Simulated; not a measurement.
Run report: CuSi12C12, single-point calculation (part 3 of 4)

CuSi12C12 (slab, 25 atoms in the cell); DFT PBE+D3(BJ), scalar-relativistic, plane waves, PAW, PAW set soft_1, spin-polarised; cutoff 420 eV, 6×6×1 k-mesh, Gaussian smearing of 0.05 eV, collinear spins. The structure derives from an entry of the Crystallography Open Database.

## Output, continued
```
SCF iter  37: F=—  HF=-17259.532444 eV  |F-HF|=—  |Δ(HF+E_count)|=   5.27e-4  Δρ=1.81e-4 (↑1.81e-4 ↓1.46e-4)  dr2=7.02e-4  dr2_m=9.40e-5  M=-1.000 μB ∫|m|=5.939 μB  β_m=1.20  ethr=1.92e-6  p=0.261 e·Å  D=6.27e-2 V/Å  ΔV_dip=-1.44 eV  dr2_dipole=1.36e-4  V_vac-E_F(+/−)=4.43/5.87 eV  ⟨swp⟩=2.0  Hψ=1079  notcnv=0  defer=260  κ⁻¹=2.4e-7(r=8)
SCF iter  38: F=—  HF=-17259.532555 eV  |F-HF|=—  |Δ(HF+E_count)|=   1.12e-4  Δρ=6.81e-5 (↑6.81e-5 ↓5.69e-5)  dr2=8.27e-5  dr2_m=3.89e-6  M=-1.000 μB ∫|m|=5.948 μB  β_m=1.20  ethr=6.10e-7  p=0.258 e·Å  D=6.21e-2 V/Å  ΔV_dip=-1.43 eV  dr2_dipole=1.54e-5  V_vac-E_F(+/−)=4.42/5.85 eV  ⟨swp⟩=2.4  Hψ=1831  notcnv=0  defer=258  κ⁻¹=1.1e-5(r=8)
SCF iter  39: F=—  HF=-17259.532640 eV  |F-HF|=—  |Δ(HF+E_count)|=   8.50e-5  Δρ=2.11e-5 (↑2.11e-5 ↓1.85e-5)  dr2=9.52e-6  dr2_m=8.46e-7  M=-1.000 μB ∫|m|=5.944 μB  β_m=1.20  ethr=7.19e-8  p=0.259 e·Å  D=6.23e-2 V/Å  ΔV_dip=-1.43 eV  dr2_dipole=7.67e-7  V_vac-E_F(+/−)=4.42/5.85 eV  ⟨swp⟩=2.5  Hψ=1932  notcnv=0  defer=256  κ⁻¹=4.8e-5(r=8)
SCF iter  40: F=—  HF=-17259.532646 eV  |F-HF|=—  |Δ(HF+E_count)|=   5.55e-6  Δρ=1.59e-5 (↑1.59e-5 ↓1.40e-5)  dr2=4.60e-6  dr2_m=7.61e-8  M=-1.000 μB ∫|m|=5.945 μB  β_m=1.20  ethr=8.28e-9  p=0.259 e·Å  D=6.23e-2 V/Å  ΔV_dip=-1.43 eV  dr2_dipole=2.47e-8  V_vac-E_F(+/−)=4.42/5.85 eV  ⟨swp⟩=3.0  Hψ=1714  notcnv=0  defer=256  κ⁻¹=5.3e-6(r=8)
SCF iter  41: F=—  HF=-17259.532646 eV  |F-HF|=—  |Δ(HF+E_count)|=   3.53e-7  Δρ=6.72e-6 (↑5.66e-6 ↓6.72e-6)  dr2=8.67e-7  dr2_m=4.03e-8  M=-1.000 μB ∫|m|=5.946 μB  β_m=1.20  ethr=4.00e-9  p=0.259 e·Å  D=6.22e-2 V/Å  ΔV_dip=-1.43 eV  dr2_dipole=3.86e-9  V_vac-E_F(+/−)=4.42/5.85 eV  ⟨swp⟩=2.0  Hψ=1021  notcnv=0  defer=256  κ⁻¹=1.8e-5(r=8)
SCF iter  42: F=—  HF=-17259.532646 eV  |F-HF|=—  |Δ(HF+E_count)|=   7.70e-8  Δρ=2.42e-6 (↑2.42e-6 ↓2.21e-6)  dr2=1.29e-7  dr2_m=3.69e-9  M=-1.000 μB ∫|m|=5.946 μB  β_m=1.20  ethr=7.54e-10  p=0.259 e·Å  D=6.22e-2 V/Å  ΔV_dip=-1.43 eV  dr2_dipole=5.53e-9  V_vac-E_F(+/−)=4.42/5.85 eV  ⟨swp⟩=2.5  Hψ=1607  notcnv=0  defer=256  κ⁻¹=1.9e-6(r=8)
iter 43 met the thresholds in force, and the SCF goes on: an eigenvalue changes by 1.34 meV, over its tolerance of 0.50 meV (output.eigenvalues, Limitations)
SCF iter  43: F=-17259.532646 eV  HF=-17259.532646 eV  |F-HF|=7.49e-9  |Δ(HF+E_count)|=   2.03e-8  Δρ=1.31e-6 (↑1.30e-6 ↓1.31e-6)  dr2=4.99e-8  dr2_m=1.32e-9  M=-1.000 μB ∫|m|=5.946 μB  β_m=1.20  ethr=8.70e-11  p=0.259 e·Å  D=6.22e-2 V/Å  ΔV_dip=-1.43 eV  dr2_dipole=7.11e-9  V_vac-E_F(+/−)=4.42/5.85 eV  ⟨swp⟩=39.3  Hψ=16912  notcnv=0  κ⁻¹=2.5e-6(r=8)
SCF iter  44: F=-17259.532646 eV  HF=-17259.532646 eV  |F-HF|=3.23e-9  |Δ(HF+E_count)|=   2.06e-8  Δρ=1.02e-6 (↑1.02e-6 ↓8.70e-7)  dr2=2.20e-8  dr2_m=3.98e-10  M=-1.000 μB ∫|m|=5.946 μB  ethr=4.34e-11  p=0.259 e·Å  D=6.22e-2 V/Å  ΔV_dip=-1.43 eV  dr2_dipole=1.80e-9  V_vac-E_F(+/−)=4.42/5.85 eV  ⟨swp⟩=10.0  Hψ=7995  notcnv=0
SCF 1 converged in 44 iterations: F = -17259.532646 eV  dr2 = 2.20e-8
  greatest PAW one-centre occupation: 1.000 electrons in one spin orbital (limit 2), on the Cu atom at site 24 (counted from 0), in its partial waves of l = 0
```

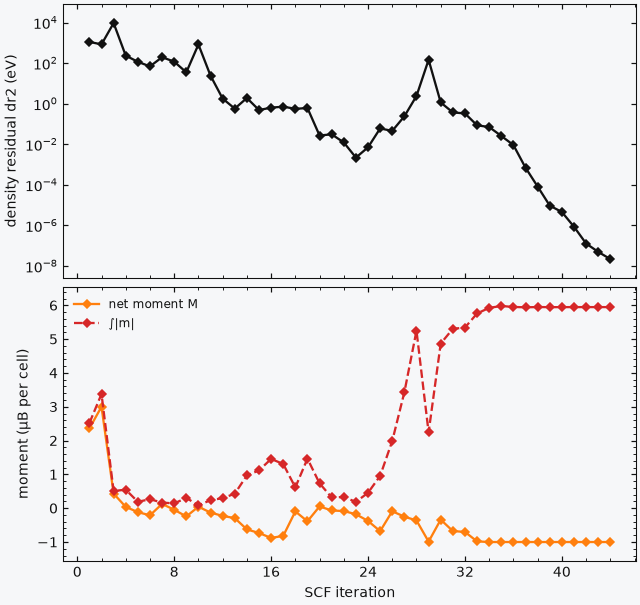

**Figure 1.** Convergence of the self-consistent field: density residual dr2 and magnetic moment against the SCF iteration. The residual falls unevenly and jumps up by a factor of two or more 9 times on the way down. The net moment goes from 2.4 to −1.0 μB per cell, with excursions between −1.0 and 3.0 on the way.

```
at 5 of the mixer's solves, the last at iteration 27, it left a direction of its history that read negative out of its fit and stepped the other way along it
WARN: The output density's exchange-correlation potential varies sharply where the density is thin. Do not read a vacuum level from v_tot or v_xc, or from such a field of the output density. On a cell that repeats whose density bears no net charge and no dipole along the vacuum's axis use v_es (v_loc + v_h of the components); under efield.dipole_correction with no amplitude use v_es + v_field, which holds any external_charges[].barrier, or the levels of the report's work_function block, which leave it out; under a non-zero efield.amplitude the vacuum is tilted and has no level; on a cell that repeats and bears such a dipole with no correction it is tilted too, and efield.dipole_correction with no amplitude gives each side of its ramp a level where efield: is served; in a cell that repeats whose density bears a net charge (total_charge, or a fill off its count) it is curved and has none; of a slab under crystal.periodic whose density bears no net charge use v_es, which has a level on each side, short of where the two are joined; of another it falls or rises all the way out and has none; of a slab beside external_charges read slab_vacuum_level instead, which it has where they leave it neutral. The grid or the basis barely resolves most such structure, and the values can differ between equally converged runs; as a rule a tighter scf.convergence.dr2_threshold does not remove it. Where the density itself ripples (under the LDA too) a higher basis.ecutwfc lessens it. The files hold the spikes' plane waves up to the density's cutoff. Files: v_tot_of_output_density and the like, and their columns of v_z.tsv (output.write_potential); v_xc_of_output_density and the like, and their columns of v_comp_z.tsv (output.write_potential_components). Measured: with its Gaussian average of σ = 0.25 Å subtracted twice, the exchange-correlation potential is over 0.1 eV at 3549 of the grid points where the equally averaged density (valence and model cores) is under 1e-3 e/Å³, and 2.60 eV at the most among them, at an averaged density of 9.1e-4 e/Å³. The input density's (outcome.potential() and, of a run that writes arrays, v_tot and v_xc) is over 0.1 eV, so measured, at 3200 points of its own thin density, 2.61 eV at the most. See output.write_potential in the manual, Limitations
this state was not tested for a lower state beside it, because the mixer in use, unlike msr1, does not test its closes by its own steps (another_mixer; see scf.mixing.algorithm and scf.lower_state_search)
SCF converged after 44 iterations
an eigenvalue changed by more than its tolerance at an iteration that met the thresholds in force, so the SCF went on 1 time: the last check found none over its tolerance
Magnetization: -1.0000 μB (57.0000 up, 58.0000 down)
Absolute magnetization: 5.9666 μB (∫|ρ↑−ρ↓|, with the PAW one-centre terms)
Spin contamination: 2.4326 ħ² per cell (⟨S²⟩ above its minimum at these occupations)
Per-site moments (μB) at R_I (Å): [(0.36301631616075153, 0.7767613168692683), (-0.4037230352918068, 0.7767613168692686), (0.3630163161607521, 0.7767613168692685), (0.36301631616075203, 0.7767613168692685), (6.79493728091658e-5, 0.7767613157369039), (6.794937280932224e-5, 0.7767613157369039), (6.794937280933358e-5, 0.7767613157369039), (0.003163507680372919, 0.7767613157369039), (0.0005095800837957855, 0.7707082560436936), (0.0005095800837958335, 0.7707082560436934), (0.0005095800837957357, 0.7707082560436938), (0.0373065981770855, 0.7707082560436936), (-0.013735726446476994, 0.7707082560436934), (-0.011920182813230077, 0.7707082560436939), (-0.01192018281323003, 0.7707082560436938), (-0.011920182813229981, 0.7707082560436936), (-0.027564088985363645, 0.7631226335811353), (-0.03076869790045543, 0.7631226335811352), (-0.03076869790045538, 0.7631226335811352), (-0.030768697900455347, 0.7631226335811352), (-0.08859191331237466, 0.7631226335811352), (-0.11474547021072642, 0.7631226335811352), (-0.08859191331237457, 0.7631226335811352), (-0.08859191331237476, 0.7631226335811353), (0.06172174763687222, 1.4736077883079377)]
Free energy (F): -17259.532646 eV
Harris-Foulkes:  -17259.532646 eV  (|F-HF|=3.23e-9)
Internal energy: -17259.530694 eV  (E = F + TS)
E sigma→0 (E₀):  -17259.531670 eV
Entropy (-TS):   -0.001952 eV (-0.078 meV/atom)
Fermi energy:    0.452817 eV
Dipole field:    D = 0.062241 V/Å  (p = 0.258925 e·Å, saw-weighted, corrected)
Work function:   Φ+ = 4.4191 eV   Φ− = 5.8495 eV
Levels:          The Fermi level and band energies are counted from a zero that moves with the ramp; work functions are not
--- Per-component energies (eV) ---
  E_band       = -1230.202974
  E_kinetic    = 1834.218305
  E_local      = -53829.167434  (includes V_loc(G=0)·N_el)
  E_nonlocal   = 1458.440861
  E_hartree    = 25776.702387
  E_xc         = -1319.928226
  E_vxc        = -1369.690349  (∫ρ·V_xc dr)
  E_paw        = -9168.723943  (= ΣΔE_a)
  E_vpaw       = -881.417902  (= ΣTr[D̂ρ^β])
  E_aug_tail   = 0.001606  (compensation charges beyond the density's cutoff)
  E_efield     = 0.008058  (sawtooth field / dipole correction)
  E_vefield    = 4.014981  (∫n·V_field dr)
  E_ewald      = 17994.730156
  E_disp       = -5.812465  (pairwise vdW)
  E_smearing   = -0.001952  (= −TS)
  E_closure    = -0.000000  (closes the sum)
  Σ components = -17259.532646   (vs F -17259.532646, Δ=0.00e0)
--- Forces (eV/Å), atoms counted from 1 ---
  atom   1  C     -0.00344678    -0.00199000     2.50929957
  atom   2  C     -0.00000000    -0.00000000     2.54097674
  atom   3  C      0.00344678    -0.00199000     2.50929957
  atom   4  C     -0.00000000     0.00397999     2.50929957
  atom   5  Si     0.19400861    -0.11201092    -3.28719386
  atom   6  Si    -0.00000000     0.22402185    -3.28719386
  atom   7  Si    -0.19400861    -0.11201092    -3.28719386
  atom   8  Si     0.00000000     0.00000000    -3.40518599
  atom   9  C     -0.11245824     0.06492780     0.56324735
  atom  10  C      0.00000000    -0.12985559     0.56324735
  atom  11  C      0.11245824     0.06492780     0.56324735
  atom  12  C     -0.00000000    -0.00000000     0.71307909
  atom  13  Si     0.00000000    -0.00000000     0.67224794
  atom  14  Si     0.00860036     0.00496542     0.40490252
  atom  15  Si     0.00000000    -0.00993084     0.40490252
  atom  16  Si    -0.00860036     0.00496542     0.40490252
  atom  17  C      0.00000000     0.00000000    -1.53430174
  atom  18  C      0.09509924     0.05490557    -0.65801123
  atom  19  C      0.00000000    -0.10981114    -0.65801123
  atom  20  C     -0.09509924     0.05490557    -0.65801123
  atom  21  Si     0.38750375     0.22372539     1.04502341
  atom  22  Si    -0.00000000    -0.00000000     0.72006588
  atom  23  Si    -0.38750375     0.22372539     1.04502341
  atom  24  Si     0.00000000    -0.44745079     1.04502341
  atom  25  Cu     0.00000000     0.00000000    -1.43873988
  max |Σ_I F_I| component: 5.47e-5 eV/Å
--- Band table (eV; the first three rows and the last of 14) ---
  k-point 0 ↑: bands = ["-109.9967", "-67.4572", "-67.4016", "-67.4016", "-16.0085", "-14.6477", "-12.7535", "-12.7535", "-12.7006", "-12.6530", "-12.1365", "-12.1365", "-12.0961", "-10.3766", "-10.3766", "-10.0406", "-9.1373", "-9.1241", "-9.1241", "-8.3095", "-8.3095", "-8.2512", "-7.8680", "-7.1133", "-7.1133", "-7.1000", "-4.6921", "-4.3786", "-4.3786", "-4.3370", "-4.0556", "-4.0241", "-4.0241", "-3.6342", "-3.6342", "-3.5688", "-3.1363", "-3.1100", "-3.1100", "-2.1571", "-2.1571", "-1.6060", "-1.6060", "-1.4286", "-1.3532", "-1.3532", "-1.1691", "-0.6236", "-0.6236", "-0.3456", "-0.3456", "-0.3442", "-0.2640", "-0.2640", "-0.1964", "0.1376", "0.1376", "0.6121", "0.6121", "0.6364", "0.7885", "2.0278", "2.0664", "2.0664", "2.2326", "3.3476", "3.3476", "3.3619", "4.1450", "4.4185", "4.4185", "4.7183", "4.8200", "5.3192", "5.3192", "5.3635", "5.5649", "5.8854", "5.9055", "5.9055", "6.0350", "6.4863", "6.4863"]
  k-point 1 ↑: bands = ["-109.9967", "-67.4572", "-67.4016", "-67.4016", "-15.8891", "-14.5339", "-13.3077", "-12.8641", "-12.8291", "-12.5456", "-12.3047", "-12.1039", "-12.0706", "-10.4905", "-10.3492", "-10.0644", "-8.9392", "-8.9373", "-8.7282", "-8.2074", "-8.1860", "-7.9780", "-7.7716", "-6.8766", "-6.8581", "-6.4887", "-4.7900", "-4.6656", "-4.6536", "-4.6111", "-4.3514", "-4.3266", "-3.9435", "-3.7379", "-3.7191", "-3.3345", "-3.3240", "-3.2851", "-3.0358", "-2.7397", "-2.3469", "-2.1829", "-1.8184", "-1.7657", "-1.7247", "-1.2948", "-1.0818", "-0.6763", "-0.6162", "-0.4121", "-0.3494", "-0.3354", "-0.3228", "-0.2651", "-0.2623", "-0.1342", "0.0102", "0.5822", "0.8045", "0.9265", "1.0086", "2.0249", "2.1813", "2.4970", "2.5992", "3.4881", "3.8639", "3.8682", "4.3035", "4.6398", "4.6799", "4.8905", "4.9248", "5.1679", "5.3491", "5.5920", "5.7289", "5.8557", "6.0266", "6.2036", "6.2143", "6.2717", "6.5852"]
  k-point 2 ↑: bands = ["-109.9967", "-67.4572", "-67.4016", "-67.4016", "-15.5346", "-14.2067", "-14.1752", "-13.0303", "-13.0114", "-12.9510", "-12.2162", "-12.0978", "-12.0560", "-11.0205", "-10.2986", "-10.0578", "-8.4760", "-8.4734", "-7.8642", "-7.8565", "-7.7137", "-7.4982", "-6.9665", "-6.4492", "-6.4201", "-5.7726", "-5.4484", "-5.4220", "-4.7441", "-4.6651", "-4.6155", "-4.5919", "-4.4244", "-4.3873", "-3.8829", "-3.6796", "-3.4252", "-3.3578", "-3.3392", "-3.2409", "-2.8080", "-2.7756", "-2.5158", "-2.4589", "-2.0434", "-1.6910", "-1.0636", "-0.7911", "-0.6520", "-0.5707", "-0.3474", "-0.3303", "-0.3205", "-0.3131", "-0.2681", "-0.2584", "-0.0844", "0.7043", "1.0186", "1.1696", "1.2633", "2.0061", "2.4955", "3.3563", "3.4257", "3.8830", "4.2218", "4.3273", "4.7267", "4.7669", "4.9363", "5.0878", "5.2649", "5.3163", "5.4667", "5.6927", "5.7606", "5.9679", "6.1617", "6.2067", "6.5002", "6.6506", "6.8426"]
  k-point 6 ↓: bands = ["-110.0845", "-67.5572", "-67.4743", "-67.4743", "-14.7180", "-14.7004", "-14.6528", "-13.4418", "-13.3730", "-13.3332", "-12.0345", "-11.7468", "-11.4844", "-11.0853", "-11.0843", "-9.3728", "-8.6539", "-8.1901", "-7.2903", "-7.2366", "-7.2015", "-7.1201", "-6.2102", "-6.1876", "-6.1578", "-6.1233", "-6.0935", "-5.4333", "-5.3861", "-5.3810", "-4.8154", "-4.3274", "-4.2787", "-4.2441", "-4.0955", "-4.0933", "-4.0514", "-3.5129", "-3.4996", "-3.4361", "-3.4210", "-3.0238", "-2.8307", "-2.8052", "-2.7695", "-1.6605", "-1.5753", "-1.5411", "-0.7843", "-0.5049", "-0.4234", "-0.3777", "-0.2824", "-0.2726", "-0.1870", "-0.0771", "0.4155", "0.4564", "0.7495", "0.7757", "1.1458", "1.6029", "3.6634", "3.8714", "3.9385", "3.9450", "4.0581", "4.4081", "4.6217", "4.7739", "4.8011", "4.8627", "4.9307", "5.2902", "5.7745", "5.7756", "6.1990", "6.6848", "6.6969", "6.7188", "6.8045", "6.8076", "7.0007"]
--- Löwdin populations: 25 sites ---
  site symbol       q [e]    m [muB]
     0      C      4.6650     0.7260
     1      C      4.6305    -0.8084
     2      C      4.6650     0.7260
     3      C      4.6650     0.7260
     4     Si      3.0329    -0.0159
     5     Si      3.0329    -0.0159
     6     Si      3.0329    -0.0159
     7     Si      3.0404    -0.0358
     8      C      4.9321    -0.0003
     9      C      4.9321    -0.0003
    10      C      4.9321    -0.0003
    11      C      4.9286     0.0604
    12     Si      2.9996    -0.0353
    13     Si      2.9927    -0.0438
    14     Si      2.9927    -0.0438
    15     Si      2.9927    -0.0438
    16      C      4.8944    -0.0237
    17      C      4.8933    -0.0200
    18      C      4.8933    -0.0200
    19      C      4.8933    -0.0200
    20     Si      3.2004    -0.5159
    21     Si      3.1844    -0.6765
    22     Si      3.2004    -0.5159
    23     Si      3.2004    -0.5159
    24     Cu     19.0254     0.1777
  spilling = 0.009981 (of n_electrons = 115.000000)
```

## File populations.tsv
```
# site	symbol	l	j	q_up	q_dn
# orbitals = lowdin
# n_electrons = 115.000000
# spilling = 0.009981
0	C	0_2S	-	0.661843	0.590378
0	C	1_2P	-	2.033615	1.379123
1	C	0_2S	-	0.584763	0.664131
1	C	1_2P	-	1.326253	2.055324
2	C	0_2S	-	0.661843	0.590378
2	C	1_2P	-	2.033615	1.379123
3	C	0_2S	-	0.661843	0.590378
3	C	1_2P	-	2.033615	1.379123
4	Si	0_3S	-	0.476615	0.480537
4	Si	1_3P	-	1.031891	1.043869
5	Si	0_3S	-	0.476615	0.480537
5	Si	1_3P	-	1.031891	1.043869
6	Si	0_3S	-	0.476615	0.480537
6	Si	1_3P	-	1.031891	1.043869
7	Si	0_3S	-	0.473793	0.483299
7	Si	1_3P	-	1.028518	1.054839
8	C	0_2S	-	0.576880	0.582082
8	C	1_2P	-	1.888996	1.884102
9	C	0_2S	-	0.576880	0.582082
9	C	1_2P	-	1.888996	1.884102
10	C	0_2S	-	0.576880	0.582082
10	C	1_2P	-	1.888996	1.884102
11	C	0_2S	-	0.581550	0.580199
11	C	1_2P	-	1.912967	1.853885
12	Si	0_3S	-	0.478754	0.486259
12	Si	1_3P	-	1.003405	1.031169
13	Si	0_3S	-	0.476262	0.489681
13	Si	1_3P	-	0.998185	1.028561
14	Si	0_3S	-	0.476262	0.489681
14	Si	1_3P	-	0.998185	1.028561
15	Si	0_3S	-	0.476262	0.489681
15	Si	1_3P	-	0.998185	1.028561
16	C	0_2S	-	0.575297	0.577207
16	C	1_2P	-	1.860027	1.881867
17	C	0_2S	-	0.573371	0.578913
17	C	1_2P	-	1.863291	1.877724
18	C	0_2S	-	0.573371	0.578913
18	C	1_2P	-	1.863291	1.877724
```
